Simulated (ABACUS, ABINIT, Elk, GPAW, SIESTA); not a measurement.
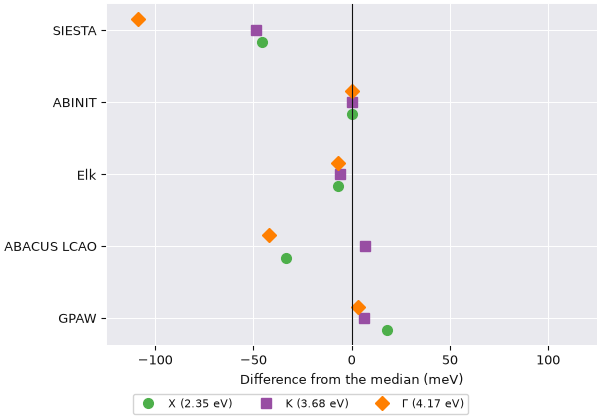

Lowest conduction level at each named k point, counted from the valence-band top at Γ, for rocksalt CaS, space group Fm-3m (No. 225), 2 atoms in the primitive cell; cubic a = 5.686 Å. Five programs ran PBE (no spin polarisation, no spin-orbit coupling) on the same cell and 8×8×8 k mesh. The plot shows each result less the median of the plane-wave and all-electron runs, which the legend gives.

Question: How well do the programs agree?

Answer: The plane-wave and all-electron programs (ABINIT, Elk and GPAW) agree within 26 meV at these points. ABACUS LCAO departs by up to −42 meV (at Γ) and SIESTA departs by up to −108 meV (at Γ). At a point that isn't plotted the departure is larger: +611 meV for ABACUS LCAO at L.

| program | kind | valence electrons | X (eV) | K (eV) | Γ (eV) |
| --- | --- | --- | --- | --- | --- |
| GPAW | plane waves | 16 | 2.373 | 3.688 | 4.170 |
| ABACUS LCAO | local basis | 16 | 2.322 | 3.689 | 4.125 |
| Elk | all-electron | – | 2.348 | 3.676 | 4.160 |
| ABINIT | plane waves | 16 | 2.355 | 3.682 | 4.167 |
| SIESTA | local basis | 16 | 2.309 | 3.633 | 4.059 |

Settings. GPAW PAW data sets (gpaw-data 1.2.1), 600 eV cutoff, Fermi-Dirac smearing of 0.05 eV (GPAW 26.7.0). PseudoDojo NC SR 0.4.1 PBE standard, DZP LCAO (the cutoffs set its grid) basis, Fermi-Dirac smearing of 0.05 eV (ABACUS). all-electron APW+lo, Fermi-Dirac smearing of 0.05 eV (Elk 11.2.3 (patched build)). JTH PAW PBE v2.0, 544 eV cutoff, Fermi-Dirac smearing of 0.05 eV (ABINIT). PseudoDojo 0.4 standard (PBE files), Fermi-Dirac smearing of 0.05 eV (SIESTA 5.4.2).

LDA, GGA and most meta-GGA functionals understate gaps. ABACUS LCAO and SIESTA: the basis of atomic orbitals isn't converged, which shifts gaps and empty levels. ABACUS LCAO: the atomic orbitals were generated for these runs and aren't a published set.

Wall times with 2 atoms in the input: PBE single point in GPAW, 17 s on one thread. The hosts were shared, so the times are rough.
